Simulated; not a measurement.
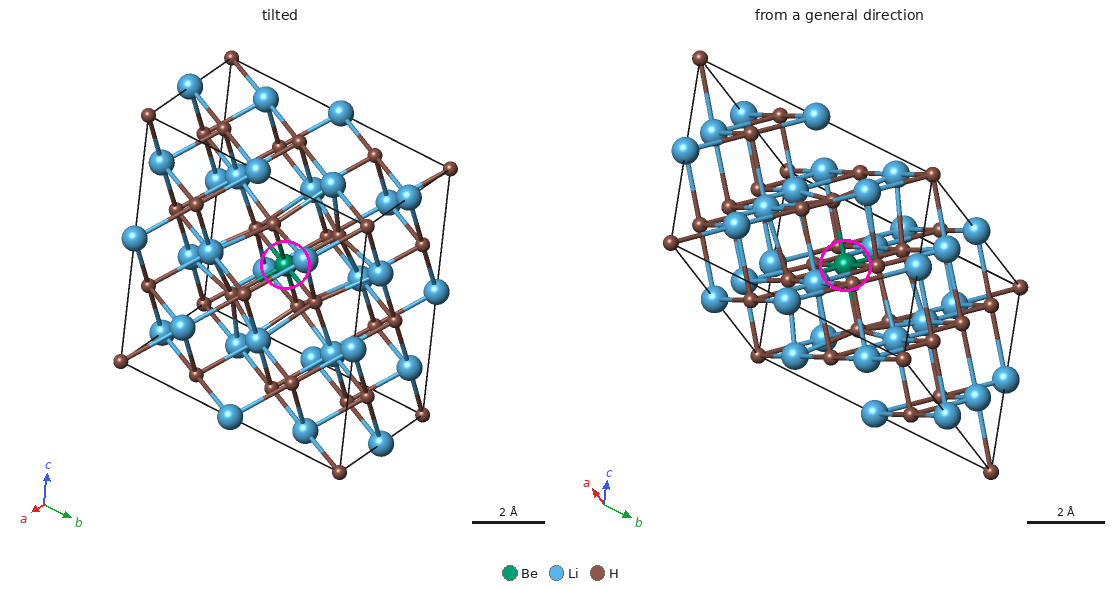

View slightly off an axis and from a general direction, drawn as a ball-and-stick model. The frame is the supercell; atoms at its boundary are shown with their periodic copies. The host is LiH, in a cell of 32 sites, and the cell carries a charge of -1. A ring marks the defect's site.

Where does the cell differ from the host, and how?

Answer. Beryllium on a lithium site (a substitutional impurity). It is bonded to six H in an octahedral arrangement at about 1.7 Å.

The atoms were relaxed in the host's cell with DFT PBE, scalar-relativistic, plane waves, PAW.

The PBE relaxation behind this (32 atoms in its input) took 2.1 s of wall time on 4 threads of Arm Neoverse V1, with a peak memory of 0.51 GiB. The machine was shared, and the program was a development build.
